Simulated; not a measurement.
**Two runs on Al**

System: Al (Amm2, 4 atoms in the cell).
Method of run 1: DFT PBE+D3(BJ), scalar-relativistic, plane waves, PAW, PAW set soft_1, no spin polarisation.

The structure derives from a Materials Project entry. Text and figures count atoms from 1; the logs count them from 0 in places.

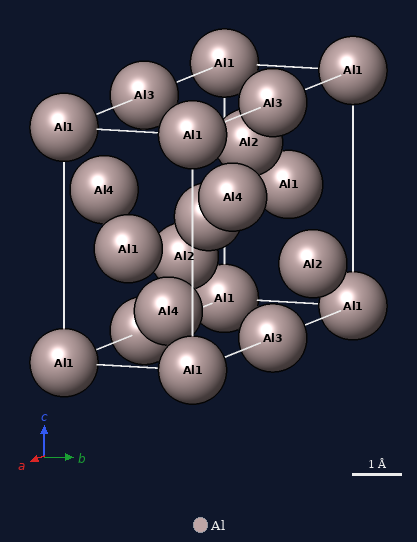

Fig. 1: The structure (spheres-only view of the cell 2 times as large as that of the calculation, set on its symmetry axes, seen slightly off an axis; atoms are numbered from 1 in the order of the input).

## The input, run 1
```yaml
crystal:
  lattice:
    - [2.814422265, 0.0, 0.0]
    - [-1.4072111325, 2.4373611785, 0.0]
    - [0.0, 0.0, 9.241047071]
  atoms:
    - { symbol: Al, position: [0.0, 0.0, 0.0] }
    - { symbol: Al, position: [0.2471745802, 0.4943491605, 0.25] }
    - { symbol: Al, position: [0.0, 0.0, 0.5] }
    - { symbol: Al, position: [0.6666666667, 0.3333333333, 0.75] }
basis:
  ecutwfc: 420
kpoints:
  mp_grid: { grid: [18, 18, 4] }
hamiltonian:
  xc: pbe
  pseudopotentials: { kind: paw, paw: { folder: soft_1 } }
  dispersion: d3bj
scf:
  occupations: { method: gaussian, width: 0.15 }
output:
  forces: true
  stress: true
  eigenvalues: true
```

Launched with:
```bash
dft run input.yaml --threads 4 --pin off --max-ram 8192MiB --backend cpu --events-out ev --progress --plain --runs-dir out
```

Hardware: 4 threads of Arm Neoverse N1, 98 GiB of memory available, shared host.

## Output, shortened to warnings, some set-up lines, iterations and results (run 1)
```
Basis set: ecut = 420 eV, 1243 PW (Γ), exchange–correlation on 40×40×128 points (8 copies of the dense FFT grid, shifted against one another)
Symmetry: 4 space group operations
k-points: 273 of 1296 (time reversal used)
Initial density: superposition of atomic densities (chi_scale 0.1, normalization cell)
[...]
SCF iter   1: F=—  HF=-2151.356385 eV  |F-HF|=—  |Δ(HF+E_count)|=         —  Δρ=2.33e-2  dr2=3.60e-1  ethr=3.10e-3  ⟨swp⟩=6.7  Hψ=48541  notcnv=0  defer=12
SCF iter   2: F=—  HF=-2151.291595 eV  |F-HF|=—  |Δ(HF+E_count)|=   6.48e-2  Δρ=1.54e-2  dr2=1.59e-1  ethr=3.00e-3  ⟨swp⟩=1.0  Hψ=6016  notcnv=0  defer=39
SCF iter   3: F=—  HF=-2151.207844 eV  |F-HF|=—  |Δ(HF+E_count)|=   8.38e-2  Δρ=4.73e-4  dr2=1.45e-3  ethr=1.33e-3  ⟨swp⟩=1.1  Hψ=3296  notcnv=0  defer=171
SCF iter   4: F=—  HF=-2151.207925 eV  |F-HF|=—  |Δ(HF+E_count)|=   8.06e-5  Δρ=7.13e-4  dr2=5.85e-3  ethr=1.21e-5  ⟨swp⟩=1.7  Hψ=3755  notcnv=0  defer=171
SCF iter   5: F=—  HF=-2151.207384 eV  |F-HF|=—  |Δ(HF+E_count)|=   5.41e-4  Δρ=7.07e-5  dr2=1.09e-5  ethr=1.21e-5  ⟨swp⟩=1.5  Hψ=3489  notcnv=0  defer=171
SCF iter   6: F=—  HF=-2151.207419 eV  |F-HF|=—  |Δ(HF+E_count)|=   3.55e-5  Δρ=2.58e-5  dr2=1.76e-6  ethr=9.08e-8  ⟨swp⟩=2.1  Hψ=4510  notcnv=0  defer=302
SCF iter   7: F=-2151.207419 eV  HF=-2151.207419 eV  |F-HF|=4.32e-10  |Δ(HF+E_count)|=   4.73e-7  Δρ=4.27e-6  dr2=8.77e-9  ethr=8.33e-10  ⟨swp⟩=6.9  Hψ=19373  notcnv=0
SCF 1 converged in 7 iterations: F = -2151.207419 eV  dr2 = 8.77e-9
SCF converged after 7 iterations
Free energy (F): -2151.207419 eV
Harris-Foulkes:  -2151.207419 eV  (|F-HF|=4.32e-10)
Internal energy: -2151.189908 eV  (E = F + TS)
E sigma→0 (E₀):  -2151.198663 eV
Entropy (-TS):   -0.017510 eV (-4.378 meV/atom)
Fermi energy:    8.315273 eV
--- Per-component energies (eV) ---
  E_band       = 45.900190
  E_kinetic    = 92.516412
  E_local      = 44.111275  (includes V_loc(G=0)·N_el)
  E_nonlocal   = 40.761524
  E_hartree    = 0.456827
  E_xc         = -151.873186
  E_vxc        = -118.119521  (∫ρ·V_xc dr)
  E_paw        = -1877.975818  (= ΣΔE_a)
  E_vpaw       = -14.283149  (= ΣTr[D̂ρ^β])
  E_aug_tail   = -0.000010  (compensation charges beyond the density's cutoff)
  E_ewald      = -297.783578
  E_disp       = -1.403353  (pairwise vdW)
  E_smearing   = -0.017510  (= −TS)
  E_closure    = 0.000000  (closes the sum)
  Σ components = -2151.207419   (vs F -2151.207419, Δ=0.00e0)
--- Forces (eV/Å), atoms counted from 1 ---
  atom   1  Al    -0.00000000    -0.33523314    -0.24122957
  atom   2  Al     0.00000000     0.69118648     0.00000000
  atom   3  Al     0.00000000    -0.33523314     0.24122957
  atom   4  Al     0.00000000    -0.02072057    -0.00000000
  max |Σ_I F_I| component: 3.63e-7 eV/Å
--- Stress (GPa, compression-positive) ---
       -0.212554      -0.000000       0.000000
       -0.000000       0.507485       0.000000
        0.000000       0.000000       3.064192
  P = ⅓ Tr σ = 1.1197 GPa (11.197 kbar)
```

For run 2 the input was changed thus:
```diff
-  ecutwfc: 420
+  precision: f64
-  mp_grid: { grid: [18, 18, 4] }
+  mp_grid: { grid: [27, 27, 6] }
+  eigensolver: { kind: davidson }
```

How does run 2 compare with run 1?

The free energy of run 2 is 0.49 meV per atom higher, the joint effect of these numerical settings. The number of SCF iterations is the same. The irreducible k-points go from 273 to 784. On the same kind of shared host run 2 took about 3.4 times as long.

## Output, shortened to warnings, some set-up lines, iterations and results (run 2)
```
Basis set: ecut = 420 eV, 1243 PW (Γ), exchange–correlation on 40×40×128 points (8 copies of the dense FFT grid, shifted against one another)
Symmetry: 4 space group operations
k-points: 784 of 4374 (time reversal used)
Initial density: superposition of atomic densities (chi_scale 0.1, normalization cell)
[...]
SCF iter   1: F=—  HF=-2151.346988 eV  |F-HF|=—  |Δ(HF+E_count)|=         —  Δρ=2.34e-2  dr2=3.63e-1  ethr=1.00e-1  ⟨swp⟩=5.3  Hψ=74042  notcnv=0
SCF iter   2: F=—  HF=-2151.288967 eV  |F-HF|=—  |Δ(HF+E_count)|=   5.80e-2  Δρ=1.54e-2  dr2=1.59e-1  ethr=3.03e-3  ⟨swp⟩=3.4  Hψ=24614  notcnv=0  defer=221
SCF iter   3: F=—  HF=-2151.205784 eV  |F-HF|=—  |Δ(HF+E_count)|=   8.32e-2  Δρ=4.25e-4  dr2=1.28e-3  ethr=1.02e-5  ⟨swp⟩=4.0  Hψ=41384  notcnv=0  defer=71
SCF iter   4: F=—  HF=-2151.205936 eV  |F-HF|=—  |Δ(HF+E_count)|=   1.51e-4  Δρ=6.79e-4  dr2=5.35e-3  ethr=1.02e-5  ⟨swp⟩=2.6  Hψ=16751  notcnv=0  defer=65  recentre
SCF iter   5: F=—  HF=-2151.205460 eV  |F-HF|=—  |Δ(HF+E_count)|=   4.75e-4  Δρ=1.29e-4  dr2=1.01e-4  ethr=1.02e-5  ⟨swp⟩=2.4  Hψ=16450  notcnv=0  defer=30
SCF iter   6: F=—  HF=-2151.205437 eV  |F-HF|=—  |Δ(HF+E_count)|=   2.31e-5  Δρ=1.71e-5  dr2=1.88e-6  ethr=8.46e-7  ⟨swp⟩=2.2  Hψ=16182  notcnv=0  defer=10
SCF iter   7: F=-2151.205475 eV  HF=-2151.205475 eV  |F-HF|=1.50e-11  |Δ(HF+E_count)|=   3.75e-5  Δρ=4.37e-6  dr2=1.06e-8  ethr=1.57e-8  ⟨swp⟩=4.0  Hψ=21685  notcnv=1  defer=8
SCF 1 converged in 7 iterations: F = -2151.205475 eV  dr2 = 1.06e-8
  Residual-converged pass: ⟨swp⟩=3.2  Hψ=20606  notcnv=0  max |occ|·‖R‖ = 6.6e-6 eV (tolerance 6.7e-6 eV)  dr2=1.08e-8  dr2_onsite=3.14e-9  max |Δocc| = 4.3e-7
SCF converged after 7 iterations
Free energy (F): -2151.205475 eV
Harris-Foulkes:  -2151.205475 eV  (|F-HF|=1.50e-11)
Internal energy: -2151.188207 eV  (E = F + TS)
E sigma→0 (E₀):  -2151.196841 eV
Entropy (-TS):   -0.017268 eV (-4.317 meV/atom)
Fermi energy:    8.341266 eV
--- Per-component energies (eV) ---
  E_band       = 45.901455
  E_kinetic    = 92.519741
  E_local      = 44.113737  (includes V_loc(G=0)·N_el)
  E_nonlocal   = 40.757016
  E_hartree    = 0.456351
  E_xc         = -151.872617
  E_vxc        = -118.119214  (∫ρ·V_xc dr)
  E_paw        = -1877.975493  (= ΣΔE_a)
  E_vpaw       = -14.282543  (= ΣTr[D̂ρ^β])
  E_aug_tail   = -0.000010  (compensation charges beyond the density's cutoff)
  E_ewald      = -297.783578
  E_disp       = -1.403353  (pairwise vdW)
  E_smearing   = -0.017268  (= −TS)
  E_closure    = 0.000000  (closes the sum)
  Σ components = -2151.205475   (vs F -2151.205475, Δ=0.00e0)
--- Forces (eV/Å), atoms counted from 1 ---
  atom   1  Al     0.00000000    -0.33510946    -0.24227037
  atom   2  Al     0.00000000     0.69368877     0.00000000
  atom   3  Al     0.00000000    -0.33510946     0.24227037
  atom   4  Al     0.00000000    -0.02346676    -0.00000000
  max |Σ_I F_I| component: 3.10e-6 eV/Å
--- Stress (GPa, compression-positive) ---
       -0.229531      -0.000000       0.000000
       -0.000000       0.603933       0.000000
        0.000000       0.000000       2.958426
  P = ⅓ Tr σ = 1.1109 GPa (11.109 kbar)
```

## The two runs side by side

| quantity | run 1 | run 2 |
| --- | --- | --- |
| outcome | converged | converged |
| free energy per atom (eV) | −537.8019 | −537.8014 |
| energy per atom, smearing taken to zero (eV) | −537.7997 | −537.7992 |
| gap on the mesh (eV) | 0.00 | 0.00 |
| pressure (GPa) | 1.12 | 1.11 |
| largest force (eV/Å) | 0.691 | 0.694 |
| SCF iterations | 7 | 7 |
| irreducible k-points | 273 | 784 |
| plane waves at Γ | 1243 | 1243 |
| wall time (shared host) | 13 s | 43 s |
